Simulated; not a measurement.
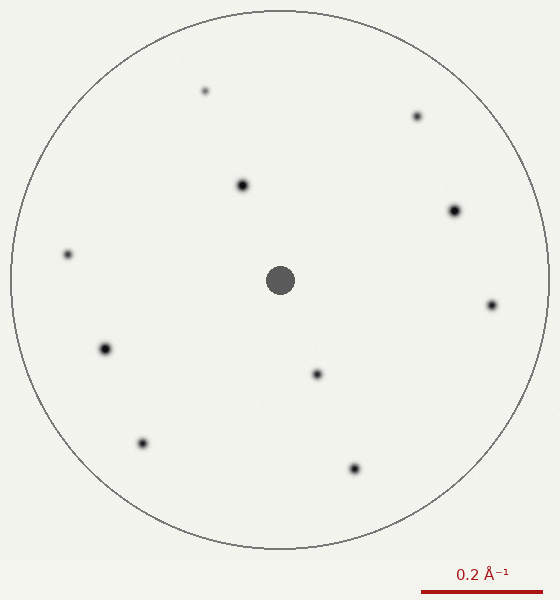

Simulated LEED pattern at 45 eV and normal incidence, from the upper face of a slab model. Spot positions follow from the surface net; brightness is a rough single-scattering estimate from the outer layers, good only for telling present from absent.

> What surface net do the spots show?

The spots form a rectangular reciprocal net with shortest vectors 0.169 and 0.312 Å⁻¹ at 90.0°. The primitive real-space mesh has edges 3.20 and 5.92 Å at 90.0° (or its supplement) and area 19.0 Å².

The slab has composition CoMo4S8 (13 atoms a cell, 9.1 Å thick). Structure: the geometry relaxed in a fixed cell with the program, DFT PBE, scalar-relativistic, plane waves, PAW.

> Which atoms form the outermost layer?

The highest atoms of the upper face (within 0.6 Å of the top) are S; the spot positions alone do not show this.

Time and hardware: the PBE relaxation behind this (13 atoms in its input) took 10 min on one thread (processor not recorded). The program was a development build.
